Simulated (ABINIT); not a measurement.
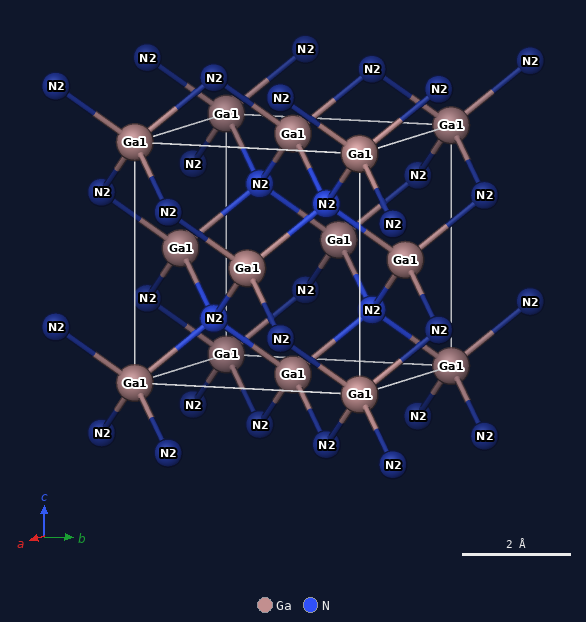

Fig. 1: The structure as given in the input (ball-and-stick view of the cell 4 times as large as that of the calculation, set on its symmetry axes, seen slightly off an axis; neighbours outside the cell are drawn fainter; atoms are numbered from 1 in the order of the input). Near neighbours in the crystal (not all of them lie inside the picture): Ga has 4 N at 1.95 Å; N has 4 Ga at 1.95 Å.

Phonon calculation, with input and output: GaN (part 1 of 3)

GaN (2 atoms in the cell), computed with Kohn-Sham DFT of a periodic cell, PBE, spin-orbit coupling, JTH PAW PBE v2.0, no spin polarisation (ABINIT 10.8.3).

The structure derives from a Materials Project entry.

The program's output
```
.Version 10.8.3 of ABINIT
 DATASET    1 : space group F2 3 (#196); Bravais cF (face-center cubic)
================================================================================
 Values of the parameters that define the memory need for DATASET  1.
     intxc =       0    ionmov =       0      iscf =      17    lmnmax =      18
     lnmax =       6     mgfft =      27  mpssoang =       3    mqgrid =    3001
     natom =       2  nloc_mem =       2    nspden =       1   nspinor =       2
    nsppol =       1      nsym =      12    n1xccc =       1    ntypat =       2
    occopt =       1   xclevel =       2
       mpw =         769          nfft =       19683          nkpt =          76
Pmy_natom=         1
 PAW method is used; the additional fine FFT grid is defined by:
   mgfftf=        36    nfftf =     46656
================================================================================
================================================================================

 DATASET    2 : space group F2 3 (#196); Bravais cF (face-center cubic)
================================================================================
 Values of the parameters that define the memory need for DATASET  2 (RF).
     intxc =       0      iscf =      -3    lmnmax =      18     lnmax =       6
     mgfft =      27  mpssoang =       3    mqgrid =    3001     natom =       2
  nloc_mem =       2    nspden =       1   nspinor =       2    nsppol =       1
      nsym =      12    n1xccc =       1    ntypat =       2    occopt =       1
   xclevel =       2
      nfft =       19683          nkpt =         864
Pmy_natom=         1
================================================================================
================================================================================

 DATASET    3 : space group F2 3 (#196); Bravais cF (face-center cubic)
================================================================================
 Values of the parameters that define the memory need for DATASET  3 (RF).
     intxc =       0      iscf =       7    lmnmax =      18     lnmax =       6
     mgfft =      27  mpssoang =       3    mqgrid =    3001     natom =       2
  nloc_mem =       2    nspden =       1   nspinor =       2    nsppol =       1
      nsym =      12    n1xccc =       1    ntypat =       2    occopt =       1
   xclevel =       2
      nfft =       19683          nkpt =         864
Pmy_natom=         1
================================================================================
================================================================================

--------------------------------------------------------------------------------
------------- Echo of variables that govern the present computation ------------
--------------------------------------------------------------------------------
 -outvars: echo values of preprocessed input variables --------
            acell      6.0224270025E+00  6.0224270025E+00  6.0224270025E+00 Bohr
              amu      6.97230000E+01  1.40067400E+01
           diemac      6.00000000E+00
             ecut      2.20000000E+01 Hartree
           getddk1          0
           getddk2          0
           getddk3          2
           getwfk1          0
           getwfk2          1
           getwfk3          1
             iscf1         17
             iscf2         -3
             iscf3          7
              ixc          11
           jdtset        1    2    3
                       outvar_i_n : Printing only first  50 k-points.
           kptopt1          4
           kptopt2          3
           kptopt3          3
         kptrlatt        6   -6    6     -6    6    6     -6   -6    6
          kptrlen      5.11019877E+01
            natom           2
            nband1         18
            nband2         18
            nband3         18
           ndtset           3
            ngfft          27      27      27
          ngfftdg          36      36      36
             nkpt1         76
             nkpt2        864
             nkpt3        864
             nqpt1          0
             nqpt2          1
             nqpt3          1
          nspinor           2
            nstep          80
             nsym          12
           ntypat           2
        optdriver1          0
        optdriver2          1
        optdriver3          1
        pawcpxocc           2
        pawecutdg      4.40000000E+01 Hartree
        pawspnorb           1
         pawxcdev           0
           prtden           0
        prtebands           0
           prteig           0
            prtwf1          1
            prtwf2          1
            prtwf3          0
           rfelfd1          0
           rfelfd2          2
           rfelfd3          3
           rfphon1          0
           rfphon2          0
           rfphon3          1
            rprim      0.0000000000E+00  7.0710678120E-01  7.0710678120E-01
                       7.0710678120E-01  0.0000000000E+00  7.0710678120E-01
                       7.0710678120E-01  7.0710678120E-01  0.0000000000E+00
           shiftk      5.00000000E-01  5.00000000E-01  5.00000000E-01
          spgroup         196
           tolvrs1     1.00000000E-11
           tolvrs2     0.00000000E+00
           tolvrs3     1.00000000E-08
           tolwfr1     1.00000000E-15
           tolwfr2     1.00000000E-18
           tolwfr3     0.00000000E+00
            typat      1  2
           useylm           1
                       outvars : Printing only first  50 k-points.
           xangst      0.0000000000E+00  0.0000000000E+00  0.0000000000E+00
                       1.1267503038E+00  1.1267503038E+00  1.1267503038E+00
            xcart      0.0000000000E+00  0.0000000000E+00  0.0000000000E+00
                       2.1292494864E+00  2.1292494864E+00  2.1292494864E+00
             xred      0.0000000000E+00  0.0000000000E+00  0.0000000000E+00
                       2.5000000000E-01  2.5000000000E-01  2.5000000000E-01
            znucl       31.00000    7.00000

================================================================================

 chkinp: Checking input parameters for consistency, jdtset=   1.

 chkinp: Checking input parameters for consistency, jdtset=   2.

 chkinp: Checking input parameters for consistency, jdtset=   3.

================================================================================
== DATASET  1 ==================================================================

--- !DatasetInfo
iteration_state: {dtset: 1, }
dimensions: {natom: 2, nkpt: 76, mband: 18, nsppol: 1, nspinor: 2, nspden: 1, mpw: 769, }
cutoff_energies: {ecut:  22.0, pawecutdg:  44.0, }
electrons: {nelect:   1.80000000E+01, charge:   0.00000000E+00, occopt:   1.00000000E+00, tsmear:   1.00000000E-02, }
meta: {optdriver: 0, ionmov: 0, optcell: 0, iscf: 17, paral_kgb: 0, }
...

 Exchange-correlation functional for the present dataset will be:
  GGA: Perdew-Burke-Ernzerhof functional - ixc=11
  J.P.Perdew, K.Burke, M.Ernzerhof, PRL 77, 3865 (1996)

 Real(R)+Recip(G) space primitive vectors, cartesian coordinates (Bohr,Bohr^-1):
 R(1)=  0.0000000  4.2584990  4.2584990  G(1)= -0.1174123  0.1174123  0.1174123
 R(2)=  4.2584990  0.0000000  4.2584990  G(2)=  0.1174123 -0.1174123  0.1174123
 R(3)=  4.2584990  4.2584990  0.0000000  G(3)=  0.1174123  0.1174123 -0.1174123
 Unit cell volume ucvol=  1.5445417E+02 bohr^3
 Angles (23,13,12)=  6.00000000E+01  6.00000000E+01  6.00000000E+01 degrees

 Coarse grid specifications (used for wave-functions):

 getcut: wavevector=  0.0000  0.0000  0.0000  ngfft=  27  27  27
         ecut(hartree)=     22.000   => boxcut(ratio)=   2.04770

 Fine grid specifications (used for densities):

 getcut: wavevector=  0.0000  0.0000  0.0000  ngfft=  36  36  36
         ecut(hartree)=     44.000   => boxcut(ratio)=   2.00189

--- Pseudopotential description ------------------------------------------------
- pspini: atom type   1  psp file is ./Ga.GGA_PBE-JTH.xml
 Pseudopotential format is: paw10
 basis_size (lnmax)=  6 (lmn_size= 18), orbitals=   0   0   1   1   2   2
 Spheres core radius: rc_sph= 2.10359248
 Shapefunction is BESSEL type: shapef(r,l)=aa(1,l)*jl(q(1,l)*r)+aa(2,l)*jl(q(2,l)*r)
 Radius for shape functions =  1.80829011
 Compensation charge density is not taken into account in XC energy/potential

- pspini: atom type   2  psp file is ./N.GGA_PBE-JTH.xml
 Pseudopotential format is: paw10
 basis_size (lnmax)=  4 (lmn_size=  8), orbitals=   0   0   1   1
 Spheres core radius: rc_sph= 1.20497474
 Shapefunction is SIN type: shapef(r)=[sin(pi*r/rshp)/(pi*r/rshp)]**2
 Radius for shape functions =  1.00243812
 Compensation charge density is not taken into account in XC energy/potential

   4.80804022E+02                                ecore*ucvol(ha*bohr**3)
--------------------------------------------------------------------------------

================================================================================

--- !BeginCycle
iteration_state: {dtset: 1, }
solver: {iscf: 17, nstep: 80, nline: 4, wfoptalg: 10, }
tolerances: {tolwfr: 1.00E-15, tolvrs: 1.00E-11, }
...

     iter   Etot(hartree)      deltaE(h)  residm     nres2
 ETOT  1  -89.019499379047    -8.902E+01 5.562E-01 2.597E+01
 ETOT  2  -89.158445730476    -1.389E-01 3.937E-02 1.344E+01
 ETOT  3  -89.136634155898     2.181E-02 6.954E-03 1.001E+00
 ETOT  4  -89.138283993128    -1.650E-03 6.124E-04 1.223E-01
 ETOT  5  -89.137981922218     3.021E-04 7.043E-04 1.281E-02
 ETOT  6  -89.138046090365    -6.417E-05 3.361E-05 2.336E-03
 ETOT  7  -89.138049465696    -3.375E-06 1.305E-05 7.729E-04
 ETOT  8  -89.138048684542     7.812E-07 2.306E-06 1.401E-05
 ETOT  9  -89.138049105864    -4.213E-07 2.428E-07 1.239E-05
 ETOT 10  -89.138049122999    -1.713E-08 4.790E-09 4.629E-06
 ETOT 11  -89.138049116230     6.769E-09 1.483E-09 3.834E-07
 ETOT 12  -89.138049115755     4.746E-10 4.254E-11 1.287E-07
 ETOT 13  -89.138049115460     2.948E-10 1.913E-11 1.372E-08
 ETOT 14  -89.138049115412     4.862E-11 1.357E-11 2.139E-10
 ETOT 15  -89.138049115416    -4.547E-12 7.205E-13 4.565E-11
 ETOT 16  -89.138049115415     1.279E-12 1.424E-13 5.778E-11
 ETOT 17  -89.138049115416    -6.963E-13 1.788E-14 9.310E-13
 ETOT 18  -89.138049115416    -2.842E-14 3.102E-15 1.984E-13
 ETOT 19  -89.138049115415     1.847E-13 9.984E-16 1.062E-13

 At SCF step   19  max residual=  9.98E-16 < tolwfr=  1.00E-15 AND nres2   =  1.06E-13 < tolvrs=  1.00E-11 =>converged.

 Cartesian components of stress tensor (hartree/bohr^3)
  sigma(1 1)= -1.39332524E-04  sigma(3 2)=  0.00000000E+00
  sigma(2 2)= -1.39332524E-04  sigma(3 1)=  0.00000000E+00
  sigma(3 3)= -1.39332524E-04  sigma(2 1)=  0.00000000E+00

--- !ResultsGS
iteration_state: {dtset: 1, }
comment   : Summary of ground state results
lattice_vectors:
- [  0.0000000,   4.2584990,   4.2584990, ]
- [  4.2584990,   0.0000000,   4.2584990, ]
- [  4.2584990,   4.2584990,   0.0000000, ]
lattice_lengths: [   6.02243,    6.02243,    6.02243, ]
lattice_angles: [ 60.000,  60.000,  60.000, ] # degrees, (23, 13, 12)
lattice_volume:   1.5445417E+02
convergence: {deltae:  1.847E-13, res2:  1.062E-13, residm:  9.984E-16, diffor: null, }
etotal    :  -8.91380491E+01
entropy   :   0.00000000E+00
fermie    :   2.09079015E-01
cartesian_stress_tensor: # hartree/bohr^3
- [ -1.39332524E-04,   0.00000000E+00,   0.00000000E+00, ]
- [  0.00000000E+00,  -1.39332524E-04,   0.00000000E+00, ]
- [  0.00000000E+00,   0.00000000E+00,  -1.39332524E-04, ]
pressure_GPa:   4.0993E+00
xred      :
- [  0.0000E+00,   0.0000E+00,   0.0000E+00, Ga]
- [  2.5000E-01,   2.5000E-01,   2.5000E-01,  N]
cartesian_forces: # hartree/bohr
- [ -0.00000000E+00,  -0.00000000E+00,  -0.00000000E+00, ]
- [ -0.00000000E+00,  -0.00000000E+00,  -0.00000000E+00, ]
force_length_stats: {min:   0.00000000E+00, max:   0.00000000E+00, mean:   0.00000000E+00, }
...

 Integrated electronic density in atomic spheres:
 ------------------------------------------------
 Atom  Sphere_radius  Integrated_density
    1        2.10359         11.19572128
    2        1.20497          2.53468199

================================================================================

 ----iterations are completed or convergence reached----

 Mean square residual over all n,k,spin=   40.799E-17; max=  99.838E-17
 reduced coordinates (array xred) for    2 atoms
       0.000000000000      0.000000000000      0.000000000000
       0.250000000000      0.250000000000      0.250000000000
 rms dE/dt=  0.0000E+00; max dE/dt=  0.0000E+00; dE/dt below (all hartree)
    1       0.000000000000      0.000000000000      0.000000000000
    2       0.000000000000      0.000000000000      0.000000000000

 cartesian coordinates (angstrom) at end:
    1      0.00000000000000     0.00000000000000     0.00000000000000
    2      1.12675030375641     1.12675030375641     1.12675030375641

 cartesian forces (hartree/bohr) at end:
    1     -0.00000000000000    -0.00000000000000    -0.00000000000000
    2     -0.00000000000000    -0.00000000000000    -0.00000000000000
 frms,max,avg= 0.0000000E+00 0.0000000E+00   0.000E+00  0.000E+00  0.000E+00 h/b
```

The PBE phonon run with spin-orbit coupling behind this took 22 min on 4 MPI ranks of Arm Neoverse V2. The host was shared, so the time is rough.
